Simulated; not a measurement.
Given this structure:

```xyz
12
Lattice="3.5302 0.0000 0.0000 0.0000 13.5186 0.0000 0.0000 0.0000 3.5652" Properties=species:S:1:pos:R:3 pbc="T T T"
Ti    1.7651    8.1533    2.6739
Ti    0.0000   12.1246    0.8913
Si    1.7651   12.7311    2.6739
Si    0.0000    7.5468    0.8913
Si    0.0000   10.1432    2.6739
Si    1.7651   10.1347    0.8913
Ti    0.0000    1.3940    2.6739
Ti    1.7651    5.3653    0.8913
Si    0.0000    5.9718    2.6739
Si    1.7651    0.7875    0.8913
Si    1.7651    3.3839    2.6739
Si    0.0000    3.3754    0.8913
```

**Before looking at a picture, describe the arrangement of atoms.**

The material is TiSi₂. Space group: Cmcm (No. 63). Lattice: base-centred orthorhombic. One cell contains 4 Ti, 8 Si, 12 atoms in all. The coordination shell of Ti holds ten Si at 2.58 to 2.81 Å. Si takes two kinds of site: 4c with six Ti and two Si (2.58 to 2.81 Å to Ti, 2.38 Å to Si); 4c with four Ti and four Si (2.66 to 2.67 Å to Ti, 2.51 Å to Si). Some metal-metal contacts may not be counted. The bonds build a three-dimensional framework.

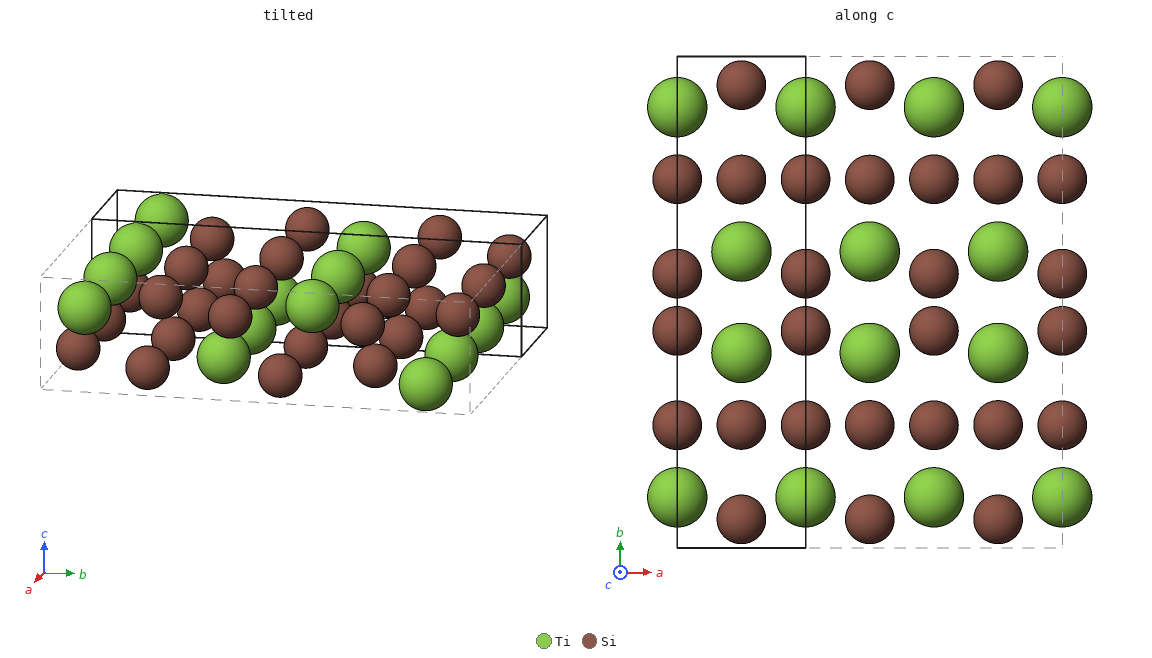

Drawn in the spheres-only manner and seen slightly off an axis and along the c axis. 3×1×1 cells are drawn; the solid outline is the conventional unit cell.

The cell started as a structure listed in the Materials Project. Earlier steps of the study may have refined or changed the cell and positions. An electronic-structure calculation with the program was run on it.

The PBE single point behind this (6 atoms in its input) needed 3.2 s (wall time) on one thread of Intel Xeon 6975P-C (Granite Rapids), with a peak memory of 0.45 GiB. Launch command: `dft run input.yaml --threads 1 --pin off --max-ram 2560MiB --backend cpu --events-out ev --progress --plain --runs-dir out`. The host was shared with other jobs. The program was a development build.
